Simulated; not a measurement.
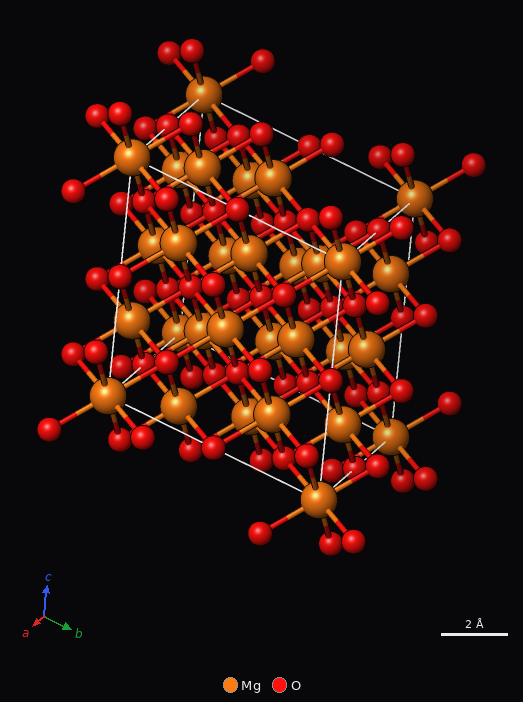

The input geometry (ball-and-stick view of the cell of the calculation, seen slightly off an axis; bonded neighbours outside the cell are drawn too). Near neighbours in the crystal (not all of them lie inside the picture): Mg has 6 O at 2.13 Å; O has 5 Mg at 2.13 Å; O has 6 Mg at 2.13 Å.

**Run report: Mg15O16 (charge −2), geometry relaxation (part 1 of 2)**

- system: Mg15O16 (defect cell, 31 atoms in the cell, total charge −2)
- method: DFT PBE, scalar-relativistic, plane waves, PAW, no spin polarisation

The structure derives from an entry of the Crystallography Open Database.

### The input
```yaml
crystal:
  lattice:
    - [4.2537045194, -4.2537045194, 4.2537045194]
    - [-4.2537045194, 4.2537045194, 4.2537045194]
    - [-4.2537045194, -4.2537045194, -4.2537045194]
  atoms:
    - { symbol: Mg, position: [0.5, 0.75, -0.25] }
    - { symbol: Mg, position: [0.75, 0.75, 0.5] }
    - { symbol: Mg, position: [0.0, 0.0, 1.0] }
    - { symbol: Mg, position: [0.25, 0.0, 0.75] }
    - { symbol: Mg, position: [0.0, 0.75, 0.25] }
    - { symbol: Mg, position: [0.75, 0.25, 0.0] }
    - { symbol: Mg, position: [0.5, 0.0, 0.5] }
    - { symbol: Mg, position: [0.75, 0.0, 0.25] }
    - { symbol: Mg, position: [0.0, 0.25, 0.75] }
    - { symbol: Mg, position: [0.5, 0.5, 0.0] }
    - { symbol: Mg, position: [0.25, 0.25, 0.5] }
    - { symbol: Mg, position: [0.75, 0.5, 0.75] }
    - { symbol: Mg, position: [0.5, 0.25, 0.25] }
    - { symbol: Mg, position: [0.0, 0.5, 0.5] }
    - { symbol: Mg, position: [0.25, 0.5, 0.25] }
    - { symbol: O, position: [0.25, 0.0, 0.25] }
    - { symbol: O, position: [0.5, 0.0, 0.0] }
    - { symbol: O, position: [0.75, 0.0, 0.75] }
    - { symbol: O, position: [0.0, 0.25, 0.25] }
    - { symbol: O, position: [0.25, 0.25, 0.0] }
    - { symbol: O, position: [0.0, 0.0, 0.5] }
    - { symbol: O, position: [0.75, 0.5, 0.25] }
    - { symbol: O, position: [0.5, 0.25, 0.75] }
    - { symbol: O, position: [0.75, 0.25, 0.5] }
    - { symbol: O, position: [0.0, 0.5, 0.0] }
    - { symbol: O, position: [0.5, 0.75, 0.25] }
    - { symbol: O, position: [0.25, 0.5, 0.75] }
    - { symbol: O, position: [0.75, 0.75, 0.0] }
    - { symbol: O, position: [0.5, 0.5, 0.5] }
    - { symbol: O, position: [0.0, 0.75, 0.75] }
    - { symbol: O, position: [0.25, 0.75, 0.5] }
total_charge: -2
basis:
  ecutwfc: 420
  xc_grid: 2
kpoints:
  mp_grid: { grid: [2, 2, 2], shift: [0.5, 0.5, 0.5] }
hamiltonian:
  xc: pbe
scf:
  occupations: { method: gaussian, width: 0.02 }
output:
  forces: true
  stress: false
  eigenvalues: true
relax:
  adjacent_minimum: "off"
  f_tol: 0.02
  max_steps: 60
```

Launch command:
```bash
dft run input.yaml --threads 4 --pin off --max-ram 10240MiB --backend cpu --events-out ev --progress --plain --runs-dir out
```

### What the program printed
```
Engine: dft, x86_64-unknown-linux-gnu
Pseudopotentials: kind: paw
Pseudopotential: Mg, paw, valence charge 10, recommended cutoff 420 eV (normal), Mg.paw
Pseudopotential: O, paw, valence charge 6, recommended cutoff 420 eV (normal), O.paw
Functional definition: PBE
  parameter kappa = 0.804
  parameter beta = 0.06672455060314922
  exchange = pbe_x(kappa = kappa, mu = beta*pi^2/3)
  correlation = pbe_c(beta = beta)
Crystal: 31 atoms, lattice volume = 307.866 Å³
Basis set: ecut = 420 eV, 6051 PW (Γ), exchange–correlation on 100×100×100 points (8 copies of the dense FFT grid, shifted against one another)
Bands: 155, of which v1, the nominal top of the filled ones, is band 124 counted from 1 (123 counted from 0)
Symmetry: 48 space group operations
Space group: Im-3m (ITA 229), of the structure as read, at distance tolerance 6.8e-5 Å
k-points: 2 of 8
Non-local potential: Mg, projectors of the file, l = 0: 3, l = 1: 2, l = 2: 1
Non-local potential: O, projectors of the file, l = 0: 2, l = 1: 2, l = 2: 1
PAW form: soft (Blöchl's): semilocal exchange-correlation on the pseudo side does not see the compensation charge
PAW one-centre angular grid: Mg, 110 points (default); XC on 64 Gauss nodes
PAW one-centre angular grid: O, 110 points (default); XC on 64 Gauss nodes
Initial density: superposition of atomic densities (neutral atoms scaled as one to the charged cell's electrons: chi_scale 0, normalization atom), corrected by the library's trained network
Initial wavefunctions: pseudopotential atomic-orbital guess
Functional: x = pbe(κ = 0.804, μ = 0.2195149727645171), c = pbe(β = 0.06672455060314922)
SCF iter   1: F=—  HF=-37959.284552 eV  |F-HF|=—  |Δ(HF+E_count)|=         —  Δρ=2.42e-2  dr2=1.29e0  ethr=1.77e-3  ⟨swp⟩=6.0  Hψ=1315  notcnv=0  defer=7
preconditioner: auto → Resta (q_TF=auto, 2.632 Å⁻¹)  ε∞=3.4  [insulator: Δε(μ)=5.540 eV  Ē_g=15.525 eV  σ=0.020 eV  W_gap=1.00  n_scr=86 (ndim 8)  ℏωp=23.9 eV  f_vac=0.010  D(μ)=0.00/eV (n_scr^D=0)  ε∞_Penn≈3.4]
SCF iter   2: F=—  HF=-37958.832761 eV  |F-HF|=—  |Δ(HF+E_count)|=   4.52e-1  Δρ=1.16e-2  dr2=3.15e-1  ethr=5.20e-4  ⟨swp⟩=3.0  Hψ=589  notcnv=0  defer=49
SCF iter   3: F=—  HF=-37958.718220 eV  |F-HF|=—  |Δ(HF+E_count)|=   1.15e-1  Δρ=4.84e-3  dr2=8.15e-2  ethr=1.27e-4  ⟨swp⟩=3.0  Hψ=556  notcnv=0  defer=49
SCF iter   4: F=—  HF=-37958.696275 eV  |F-HF|=—  |Δ(HF+E_count)|=   2.19e-2  Δρ=1.24e-3  dr2=4.21e-3  ethr=3.29e-5  ⟨swp⟩=2.0  Hψ=378  notcnv=0  defer=49
SCF iter   5: F=—  HF=-37958.695956 eV  |F-HF|=—  |Δ(HF+E_count)|=   3.18e-4  Δρ=4.13e-4  dr2=3.40e-4  ethr=1.70e-6  ⟨swp⟩=2.0  Hψ=467  notcnv=0  defer=49
SCF iter   6: F=—  HF=-37958.696118 eV  |F-HF|=—  |Δ(HF+E_count)|=   1.62e-4  Δρ=2.05e-4  dr2=1.07e-4  ethr=1.37e-7  ⟨swp⟩=2.0  Hψ=384  notcnv=0  defer=49
SCF iter   7: F=-37958.696110 eV  HF=-37958.696105 eV  |F-HF|=4.55e-6  |Δ(HF+E_count)|=   1.28e-5  Δρ=3.76e-5  dr2=4.02e-6  ethr=4.03e-9  ⟨swp⟩=11.0  Hψ=1822  notcnv=0
SCF 1 converged in 7 iterations: F = -37958.696110 eV  dr2 = 4.02e-6
  greatest PAW one-centre occupation: 1.000 electrons in one spin orbital (limit 2), on the Mg atom at site 10 (counted from 0), in its partial waves of l = 0
relax step   1: F+E_penalty+E_count = -37958.69610977 eV  Δ(F+E_penalty+E_count) = +0.000e0 eV  max|allowed force component| = 2.016e0 eV/Å  Δτ_max = 0.0000 Å  (7 SCF iters, dr2 threshold 1.00e-5 eV, accepted)
Initial density: handed on by an earlier stage of this run
Initial wavefunctions: those handed on with the density
iter 1 solved again at ethr=3.88e-5 eV; its pass at ethr=3.10e-3 eV (dr2=9.63e-2 eV) is discarded
SCF iter   1: F=—  HF=-37959.875857 eV  |F-HF|=—  |Δ(HF+E_count)|=         —  Δρ=8.15e-3  dr2=9.49e-2  ethr=3.88e-5  ⟨swp⟩=2.5  Hψ=993  notcnv=0  defer=49
preconditioner: auto → Resta (q_TF=auto, 2.632 Å⁻¹)  ε∞=3.4  [insulator: Δε(μ)=5.682 eV  Ē_g=15.599 eV  σ=0.020 eV  W_gap=1.00  n_scr=86 (ndim 8)  ℏωp=23.9 eV  f_vac=0.013  D(μ)=0.00/eV (n_scr^D=0)  ε∞_Penn≈3.4]
SCF iter   2: F=—  HF=-37959.864496 eV  |F-HF|=—  |Δ(HF+E_count)|=   1.14e-2  Δρ=3.47e-3  dr2=1.58e-2  ethr=3.82e-5  ⟨swp⟩=2.0  Hψ=382  notcnv=0  defer=49
SCF iter   3: F=—  HF=-37959.865536 eV  |F-HF|=—  |Δ(HF+E_count)|=   1.04e-3  Δρ=1.72e-3  dr2=4.27e-3  ethr=6.39e-6  ⟨swp⟩=2.0  Hψ=381  notcnv=0  defer=49
SCF iter   4: F=—  HF=-37959.866273 eV  |F-HF|=—  |Δ(HF+E_count)|=   7.37e-4  Δρ=2.42e-4  dr2=1.45e-4  ethr=1.72e-6  ⟨swp⟩=2.0  Hψ=388  notcnv=0  defer=49
SCF iter   5: F=—  HF=-37959.866275 eV  |F-HF|=—  |Δ(HF+E_count)|=   1.23e-6  Δρ=1.22e-4  dr2=3.32e-5  ethr=4.03e-8  ⟨swp⟩=10.5  Hψ=1624  notcnv=0
SCF iter   6: F=-37959.866273 eV  HF=-37959.866272 eV  |F-HF|=4.20e-7  |Δ(HF+E_count)|=   2.12e-6  Δρ=2.51e-5  dr2=1.92e-6  ethr=1.34e-8  ⟨swp⟩=5.5  Hψ=878  notcnv=0
SCF 2 converged in 6 iterations: F = -37959.866273 eV  dr2 = 1.92e-6
relax step   2: F+E_penalty+E_count = -37959.86627287 eV  Δ(F+E_penalty+E_count) = -1.170e0 eV  max|allowed force component| = 3.903e-1 eV/Å  Δτ_max = 0.1048 Å  (6 SCF iters, dr2 threshold 1.00e-4 eV, accepted)
SCF iter   1: F=—  HF=-37959.949569 eV  |F-HF|=—  |Δ(HF+E_count)|=         —  Δρ=2.90e-3  dr2=1.12e-2  ethr=3.59e-5  ⟨swp⟩=5.0  Hψ=644  notcnv=0  defer=49
preconditioner: auto → Resta (q_TF=auto, 2.632 Å⁻¹)  ε∞=3.4  [insulator: Δε(μ)=5.706 eV  Ē_g=15.593 eV  σ=0.020 eV  W_gap=1.00  n_scr=86 (ndim 8)  ℏωp=23.9 eV  f_vac=0.013  D(μ)=0.00/eV (n_scr^D=0)  ε∞_Penn≈3.4]
SCF iter   2: F=—  HF=-37959.949487 eV  |F-HF|=—  |Δ(HF+E_count)|=   8.17e-5  Δρ=1.41e-3  dr2=2.48e-3  ethr=4.52e-6  ⟨swp⟩=2.0  Hψ=473  notcnv=0  defer=49
SCF iter   3: F=—  HF=-37959.949776 eV  |F-HF|=—  |Δ(HF+E_count)|=   2.89e-4  Δρ=5.97e-4  dr2=6.27e-4  ethr=1.00e-6  ⟨swp⟩=2.0  Hψ=362  notcnv=0  defer=49
SCF iter   4: F=—  HF=-37959.949809 eV  |F-HF|=—  |Δ(HF+E_count)|=   3.29e-5  Δρ=8.27e-5  dr2=2.14e-5  ethr=2.53e-7  ⟨swp⟩=2.0  Hψ=370  notcnv=0  defer=49
SCF iter   5: F=-37959.949816 eV  HF=-37959.949818 eV  |F-HF|=2.77e-6  |Δ(HF+E_count)|=   9.61e-6  Δρ=5.08e-5  dr2=6.43e-6  ethr=3.84e-9  ⟨swp⟩=10.5  Hψ=1444  notcnv=0
SCF 3 converged in 5 iterations: F = -37959.949816 eV  dr2 = 6.43e-6
  greatest PAW one-centre occupation: 1.000 electrons in one spin orbital (limit 2), on the Mg atom at site 5 (counted from 0), in its partial waves of l = 0
relax step   3: F+E_penalty+E_count = -37959.94981552 eV  Δ(F+E_penalty+E_count) = -8.354e-2 eV  max|allowed force component| = 5.295e-2 eV/Å  Δτ_max = 0.0210 Å  (5 SCF iters, dr2 threshold 9.52e-6 eV, accepted)
SCF iter   1: F=—  HF=-37959.951872 eV  |F-HF|=—  |Δ(HF+E_count)|=         —  Δρ=6.51e-4  dr2=6.78e-4  ethr=2.82e-6  ⟨swp⟩=3.0  Hψ=525  notcnv=0  defer=49
preconditioner: auto → Resta (q_TF=auto, 2.632 Å⁻¹)  ε∞=3.4  [insulator: Δε(μ)=5.694 eV  Ē_g=15.583 eV  σ=0.020 eV  W_gap=1.00  n_scr=86 (ndim 8)  ℏωp=23.9 eV  f_vac=0.013  D(μ)=0.00/eV (n_scr^D=0)  ε∞_Penn≈3.4]
SCF iter   2: F=—  HF=-37959.951878 eV  |F-HF|=—  |Δ(HF+E_count)|=   5.72e-6  Δρ=3.33e-4  dr2=1.82e-4  ethr=2.73e-7  ⟨swp⟩=1.0  Hψ=358  notcnv=0  defer=49
SCF iter   3: F=—  HF=-37959.951904 eV  |F-HF|=—  |Δ(HF+E_count)|=   2.57e-5  Δρ=1.22e-4  dr2=3.40e-5  ethr=7.32e-8  ⟨swp⟩=2.0  Hψ=447  notcnv=0  defer=49
SCF iter   4: F=—  HF=-37959.951737 eV  |F-HF|=—  |Δ(HF+E_count)|=   1.67e-4  Δρ=2.07e-5  dr2=1.13e-6  ethr=1.37e-8  ⟨swp⟩=2.0  Hψ=381  notcnv=0  defer=49
SCF iter   5: F=—  HF=-37959.951737 eV  |F-HF|=—  |Δ(HF+E_count)|=   8.58e-7  Δρ=9.65e-6  dr2=2.81e-7  ethr=4.55e-10  ⟨swp⟩=2.5  Hψ=371  notcnv=0  defer=49
SCF iter   6: F=-37959.951737 eV  HF=-37959.951737 eV  |F-HF|=2.20e-9  |Δ(HF+E_count)|=   7.07e-8  Δρ=3.63e-6  dr2=3.85e-8  ethr=4.03e-11  ⟨swp⟩=10.0  Hψ=1308  notcnv=0
SCF 4 converged in 6 iterations: F = -37959.951737 eV  dr2 = 3.85e-8
relax step   4: F+E_penalty+E_count = -37959.95173744 eV  Δ(F+E_penalty+E_count) = -1.922e-3 eV  max|allowed force component| = 1.119e-2 eV/Å  Δτ_max = 0.0062 Å  (6 SCF iters, accepted)
```

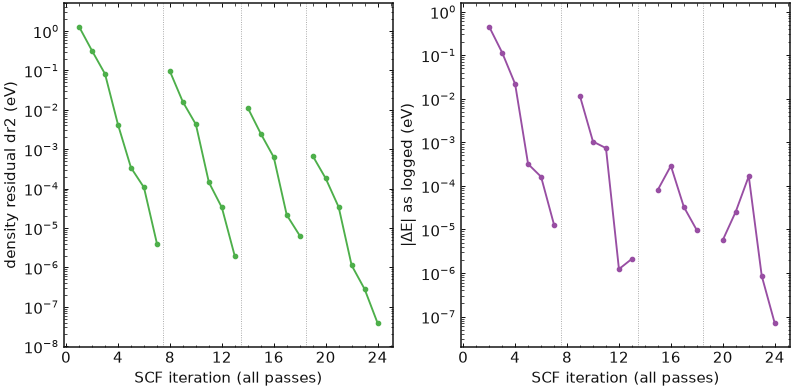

Convergence of the self-consistent field: density residual dr2 and size of the energy change against the SCF iteration. The dotted lines part the SCF passes of the relaxation: geometry steps, rejected trials and re-solves on a re-selected basis. The passes take 7, 6, 5 and 6 iterations.

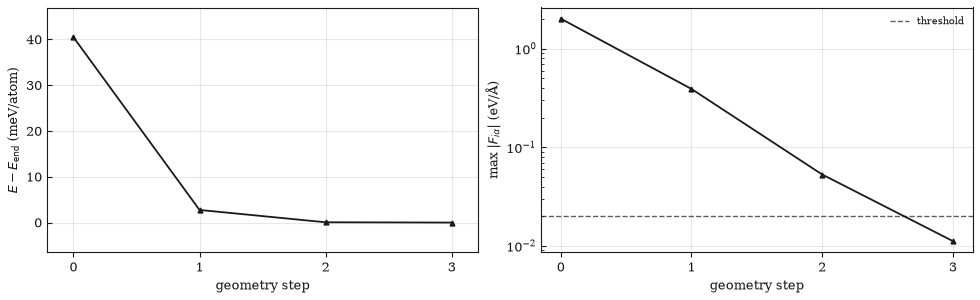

Progress of the relaxation, step by step (the first geometry is step 0 here and step 1 in the log).

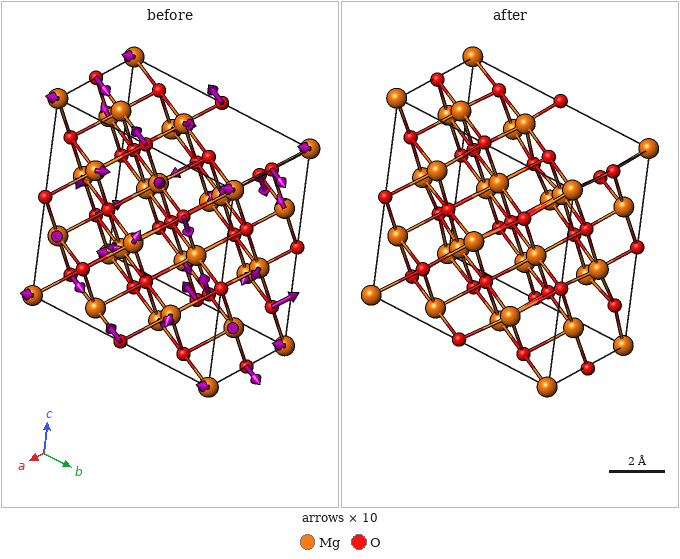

Before (left) and after (right) the relaxation, at one scale (ball-and-stick view of the cell of the calculation, seen slightly off an axis). The pink arrows give the displacements, magnified 10 times. The largest moves, 0.12 Å, are those of O16, O17, O25, O26, O27 and O30. By element the largest moves are O 0.12 Å, Mg 0.06 Å. The cell stays as it was. Among the contacts that change: Mg11–O16 2.127 → 2.008 Å, Mg10–O22 2.127 → 2.171 Å, Mg10–O26 2.127 → 2.089 Å. Among the angles that change: O16–Mg13–O17 90.0° → 98.9°, Mg1–O17–Mg13 180.0° → 171.1°, O16–Mg13–O22 180.0° → 174.4°. Over 3 geometry steps the energy falls by 40.5 meV per atom. Largest force component: 2 eV/Å at the start, 0.011 eV/Å at the end. (Atoms are counted from 1 in the order of the input.)

```
SCF converged after 6 iterations
Free energy (F): -37959.951737 eV
Harris-Foulkes:  -37959.951737 eV  (|F-HF|=2.20e-9)
Internal energy: -37959.951737 eV  (E = F + TS)
E sigma→0 (E₀):  -37959.951737 eV
Fermi energy:    10.098144 eV
--- Per-component energies (eV) ---
  E_band       = -4618.749343
  E_kinetic    = 4024.166259
  E_local      = -25652.073896  (includes V_loc(G=0)·N_el)
  E_nonlocal   = 2193.614219
  E_hartree    = 8962.788495
  E_xc         = -1666.043637
  E_vxc        = -2134.688449  (∫ρ·V_xc dr)
  E_paw        = -6910.307374  (= ΣΔE_a)
  E_vpaw       = -975.387850  (= ΣTr[D̂ρ^β])
  E_aug_tail   = 0.039820  (compensation charges beyond the density's cutoff)
  E_ewald      = -18912.135623
  E_smearing   = -0.000000  (= −TS)
  E_closure    = -0.000000  (closes the sum)
  E_deformation_potential = -34.053106  (in the stress; not in F)
  Σ components = -37959.951737   (vs F -37959.951737, Δ=0.00e0)
--- Forces (eV/Å), atoms counted from 1 ---
  atom   1  Mg     0.00403086     0.00000000     0.00403086
  atom   2  Mg    -0.00000000    -0.00000000    -0.00000000
  atom   3  Mg    -0.00403086     0.00403086     0.00000000
  atom   4  Mg     0.00000000     0.00403086     0.00403086
  atom   5  Mg    -0.00403086    -0.00000000    -0.00403086
  atom   6  Mg    -0.00000000     0.00000000    -0.00000000
  atom   7  Mg    -0.00403086    -0.00403086    -0.00000000
  atom   8  Mg     0.00000000    -0.00403086     0.00403086
  atom   9  Mg     0.00403086     0.00000000    -0.00403086
  atom  10  Mg     0.00403086    -0.00403086    -0.00000000
  atom  11  Mg    -0.00000000     0.00000000     0.00000000
  atom  12  Mg    -0.00000000     0.00403086    -0.00403086
  atom  13  Mg    -0.00403086    -0.00000000     0.00403086
  atom  14  Mg     0.00403086     0.00403086     0.00000000
  atom  15  Mg     0.00000000    -0.00403086    -0.00403086
  atom  16  O     -0.01118507     0.00000000    -0.00000000
  atom  17  O     -0.00000000    -0.00000000     0.01118507
  atom  18  O      0.00000000    -0.00000000     0.00000000
  atom  19  O     -0.00000000     0.00000000     0.00000000
  atom  20  O      0.00000000    -0.00000000     0.00000000
  atom  21  O      0.00000000     0.00000000     0.00000000
  atom  22  O      0.00000000     0.00000000     0.00000000
  atom  23  O      0.00000000     0.00000000     0.00000000
  atom  24  O      0.00000000     0.00000000     0.00000000
  atom  25  O      0.00000000    -0.00000000    -0.01118507
  atom  26  O     -0.00000000    -0.01118507     0.00000000
  atom  27  O      0.01118507    -0.00000000     0.00000000
  atom  28  O      0.00000000    -0.00000000    -0.00000000
  atom  29  O      0.00000000     0.00000000     0.00000000
  atom  30  O      0.00000000     0.01118507    -0.00000000
  atom  31  O      0.00000000     0.00000000    -0.00000000
  max |Σ_I F_I| component: 6.94e-18 eV/Å
--- Band table (eV) ---
```

The PBE relaxation behind this (31 atoms in its input) took 15 s (wall time) on 4 threads of Intel Xeon Platinum 8259CL (Skylake/Cascade Lake), with a peak memory of 0.78 GiB. The host was shared, so the time is rough. The program was a development build.
